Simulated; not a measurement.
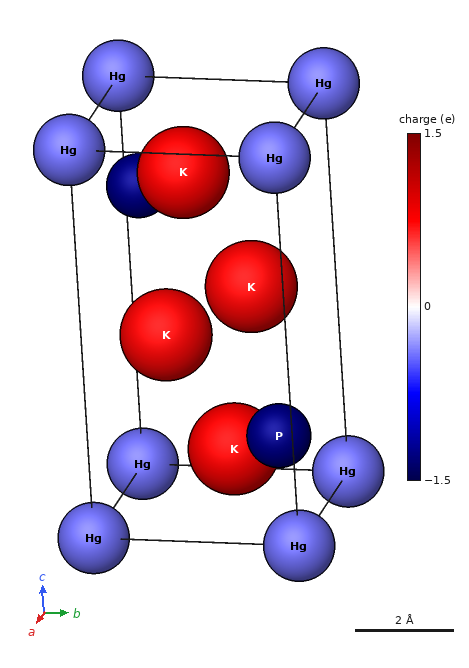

Spheres-only drawing of the structure, looking slightly off an axis. One cell (the run's own, in a reduced setting) is framed, with atoms on its boundary repeated. The atoms of this K4HgP2 cell are coloured by their Bader charge.

Setup: unnamed code, DFT, PAW plane waves, PBEsol; a 420 eV plane-wave basis, k-points about 0.26 Å⁻¹ apart, cold smearing of 0.14 eV, no spin polarisation.

Interpret the colouring.

Most positive: K; most negative: P. Charges: about K +0.7 e; Hg -0.4 e; P -1.3 e.

Origin: a structure as deposited in the Crystallography Open Database, scaled to 98.2 % of the listed volume; unrelaxed. The program was used for an electronic-structure calculation on it.

Time and hardware: the run behind this (7 atoms in its input) took 67 s of wall time on one thread (processor not recorded). The program was a development build.
